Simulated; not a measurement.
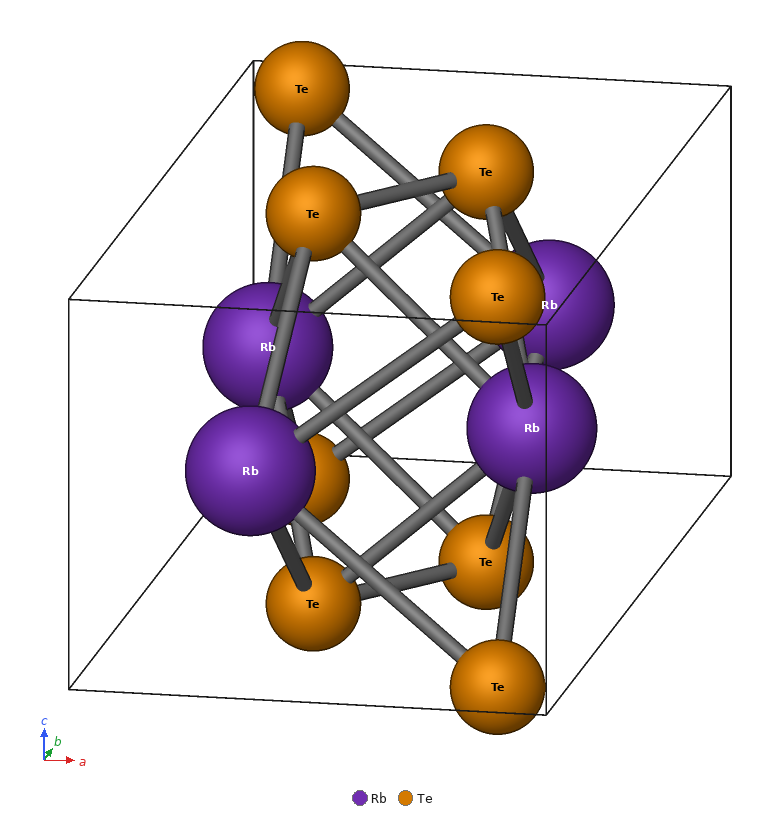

Shown here is a ball-and-stick view of the crystal, taken slightly off an axis. One conventional unit cell is outlined, and atoms on its boundary appear in each equivalent place.

RbTe, space group Pbam (No. 55), a = 5.890 Å, b = 11.190 Å, c = 4.889 Å, α = 90.00°, β = 90.00°, γ = 90.00°. The initial geometry was a structure listed in the Materials Project. Earlier steps of the study, as a rule a relaxation of our own, may have changed the cell and positions, so they can lie some per cent off the listed ones. It was the input of a calculation with the program.

This one geometry was computed with an electronic-structure code (DFT, plane waves, PAW) at five levels of theory: HSE06, r2SCAN, PBE, PBE0 and PBE with spin-orbit coupling. It was relaxed beforehand with r2SCAN.

How does the band gap change with the level of theory?

Answer. PBE with spin-orbit coupling: a gap of 0.82 eV, indirect; PBE: a gap of 0.86 eV, indirect; r2SCAN: a gap of 1.16 eV, indirect; HSE06: a gap of 1.62 eV, indirect; PBE0: a gap of 2.29 eV, indirect.

Collect the results in a table.

Answer.
| level | cutoff (eV) | k-mesh of the run's cell | gap (eV) | pressure (GPa) |
| --- | --- | --- | --- | --- |
| HSE06 | 420 | 4×2×4 | 1.62 | 0.0 |
| r2SCAN | 500 | 4×2×6 | 1.16 | 0.0 |
| PBE | 420 | 4×2×6 | 0.86 | 0.5 |
| PBE0 | 420 | 4×2×4 | 2.29 | 0.0 |
| PBE with spin-orbit coupling | 420 | 4×2×6 | 0.82 | 0.6 |

Gaps are taken on the k-mesh, the band path or extra points of each run.

Cost: 5 timed runs behind this (inputs of 8 atoms) took 19 s to 11 min of wall time each (median 93 s), on 4 threads of Arm Neoverse V2. For example: r2SCAN single point, 19 s; PBE band structure, 19 s; PBE0 single point, 10 min; HSE06 single point, 11 min. This isn't a like-for-like benchmark. The hosts were shared, so the times are rough. The program was a development build.
